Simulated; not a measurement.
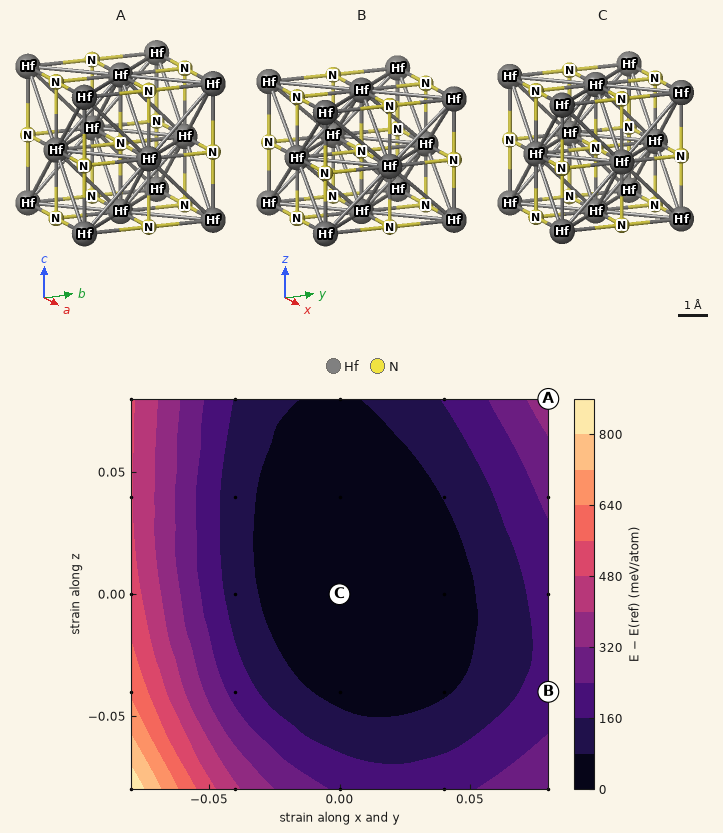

A scan of solid HfN (Fm-3m): the cell is strained equally along x and y and separately along z, with the atoms kept at their fractional coordinates. x, y and z are the Cartesian axes of the input. The map is interpolated between the computed points (dots). The lettered frames are marked on it. A ball-and-stick model of the conventional cell (4 times the calculation's cell), seen slightly off an axis. Lengths and directions refer to the drawn axes.

All numbers below come from DFT PBE, scalar-relativistic, plane waves, PAW. Settings: plane-wave cutoff 420 eV; k-point mesh 18 × 18 × 18; occupations gaussian; smearing width 0.15 eV; no spin polarisation. Energies (free energies at the smearing named) are counted from the cell as listed in its source, which wasn't relaxed.

### Where is the lowest point of the map, and what else does it tell?

In pairs of (strain along x and y; strain along z): the lowest computed point lies at (0.000, 0.000) (0 meV/atom), the highest at (−0.080, −0.080) (859 meV/atom). The valley is tilted: raising the in-plane strain is made harder by raising the strain along z (cross term 0.22 of the geometric mean of the two curvatures). Over the ranges scanned the energy rises more along the first axis, the in-plane strain. The pressure runs from −35.2 GPa at (0.080, 0.080) to 125.7 GPa at (−0.080, −0.080). The frames lie at A (0.080, 0.080): 362 meV/atom, B (0.080, −0.040): 197 meV/atom, C (0.000, 0.000): 0 meV/atom.

Timing: 25 of the runs behind this (PBE single point; inputs of 2 atoms) needed 4.9 to 19 s of wall time each (median 12 s), on one thread of Arm Neoverse V1. Launch command: `dft run input.yaml --threads 1 --pin off --max-ram 2560MiB --backend cpu --events-out ev --progress --plain --runs-dir out`. The hosts were shared, so the times are rough. The program was a development build.
